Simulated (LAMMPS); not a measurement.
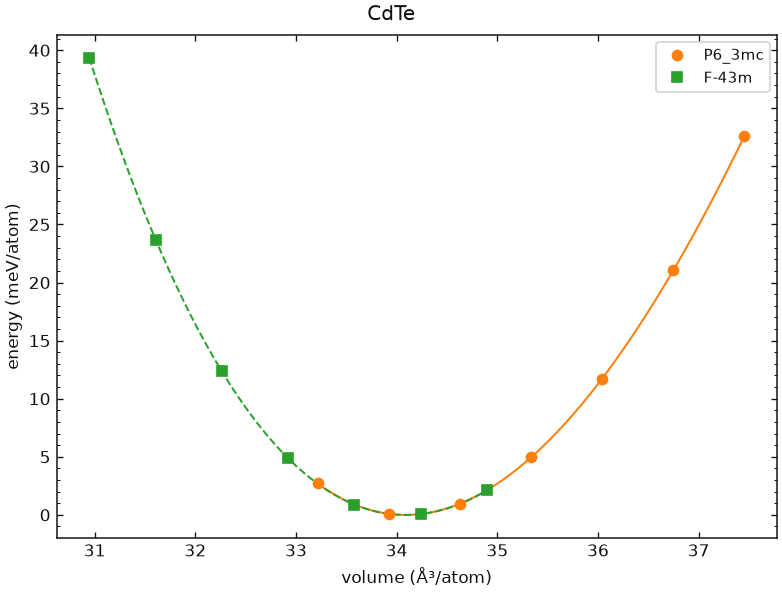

The picture above shows the energy against volume, with one curve for each structure, for CdTe. Each energy curve has its own zero, so the curves don't rank the structures.

Method: interatomic potential or force field; energies at scaled volumes of the given cell, shape and fractions fixed unless a setting frees them, counted from the fit's minimum, third-order Birch-Murnaghan fit (LAMMPS 22 Jul 2025 update 4).

- method: analytic-bond-order
- potentials: CdTeSe.bop.table

Give the values behind the plot as a table.

P6_3mc:
| volume (Å³/atom) | energy (meV/atom) |
| --- | --- |
| 33.21 | 2.71 |
| 33.92 | 0.10 |
| 34.63 | 0.96 |
| 35.33 | 4.94 |
| 36.04 | 11.73 |
| 36.75 | 21.04 |
| 37.45 | 32.61 |

F-43m:
| volume (Å³/atom) | energy (meV/atom) |
| --- | --- |
| 30.95 | 39.33 |
| 31.61 | 23.70 |
| 32.26 | 12.37 |
| 32.92 | 4.89 |
| 33.58 | 0.89 |
| 34.24 | 0.07 |
| 34.90 | 2.12 |

Caveats: the atomic fractions, and in a volume scan the shape, are frozen while scaling, which makes layered, chain and framework solids too stiff.

Of two timed runs behind this, the shorter took 0.12 s of wall time and the longer 0.21 s, on one thread of Arm Neoverse V1 or Intel Xeon Platinum 8488C (Sapphire Rapids). Launch command: `lmp -in in.lammps -log none -nocite`. The hosts were shared with other jobs, which can slow a run.
